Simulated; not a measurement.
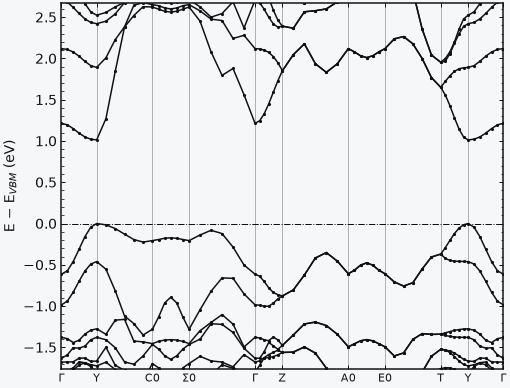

Band structure. Energies are counted from the top of the valence band. The path runs straight from each named point to the next. The path has few k points, so lines between them are rough.

Calculation on AgBiSCl2, space group Cmcm (No. 63), 10 atoms in the cell.

DFT with PBE, PAW plane waves, no spin polarisation, 7×7×3 k mesh, 420 eV cutoff.

> What does the band structure say about the gap?

A semiconductor. The gap along this path is 1.01 eV and direct: both edges lie at Y.

> How many bands meet at the valence-band top?

The top valence level at Y is a single band, not degenerate (spin aside).

> What are the direct gaps at Z, E0 and Y?

The direct gaps are 2.73 eV at Z, 2.73 eV at E0 and 1.01 eV at Y.

> How much do the top valence band and the lowest conduction band disperse along the path?

The top valence band spans 0.9 eV and the lowest conduction band 1.6 eV.

Spin-orbit coupling is left out, which matters for Bi.

Cost: the run behind this (10 atoms in its input) took 64 s on one thread (processor not recorded). The program was a development build.
